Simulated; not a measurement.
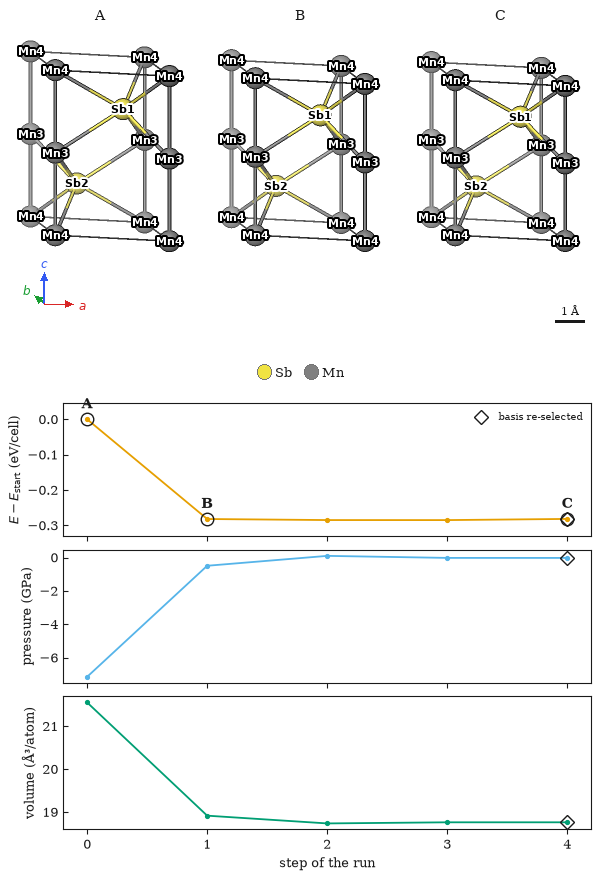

Frames of a relaxation of a crystal of MnSb (set up in P6_3/mmc), marked on the history of the run. The picture is a ball-and-stick view of the cell of the calculation, seen slightly off an axis.

The run lets cell and atoms move.

The calculation used an electronic-structure code, Kohn-Sham DFT of a periodic cell, PBEsol, built-in PAW.

Input
```yaml
crystal:
  lattice:
    - [4.15, 0.0, 0.0]
    - [-2.075, 3.5940054257, 0.0]
    - [0.0, 0.0, 5.78]
  atoms:
    - { symbol: Sb, position: [0.6666666667, 0.3333333333, 0.75] }
    - { symbol: Sb, position: [0.3333333333, 0.6666666667, 0.25] }
    - { symbol: Mn, position: [0.0, 0.0, 0.5], spin: 4.0 }
    - { symbol: Mn, position: [0.0, 0.0, 0.0], spin: 4.0 }
hamiltonian:
  xc: pbesol
  pseudopotentials: { kind: paw }
magnetization:
  spin_polarized: true
kpoints:
  mp_grid: { grid: [7, 7, 5] }
scf:
  occupations: { method: fermi_dirac, width: 0.05 }
output:
  forces: true
  stress: true
relax:
  f_tol: 0.01
  max_steps: 40
  cell: { stress_tol: 0.05 }
```

Run as
```bash
dft run input.yaml --threads 2 --pin off --max-ram 5120MiB --backend cpu --events-out ev --progress --plain --runs-dir out
```

Question: Describe the path.

Answer: The energy falls by 0.282 eV per cell of the calculation in 3 accepted moves (4 points after the start). All forces vanish by symmetry, so only the cell relaxes. Pressure: −7.14 GPa at the start and −0.02 GPa at the end. At 1 point the geometry stayed and the basis and grid were re-selected for the new cell (energy shift of 3.3 meV per cell of the calculation at most each time). No atom moves by more than 0.005 Å relative to the cell. The volume changes by −13.0 %, with a = b 4.150 → 3.995 Å (−3.7 %), c 5.780 → 5.428 Å (−6.1 %). Among the contacts that change: Mn3–Mn4 2.890 → 2.714 Å, Sb1–Mn3 2.798 → 2.676 Å. The space group stays P6_3/mmc (No. 194). Energy changes below include the shifts from bases selected anew. From step 0 to 1: volume −12.2 %, energy −0.282 eV per cell of the calculation. From step 1 to 4: volume −0.8 %, energy +0.2 meV per cell of the calculation.

Timing: the PBEsol cell relaxation behind this (4 atoms in its input) took 30 s (wall time) on 2 threads of Arm Neoverse V1, with a peak memory of 0.47 GiB. The host was shared, and the program was a development build.
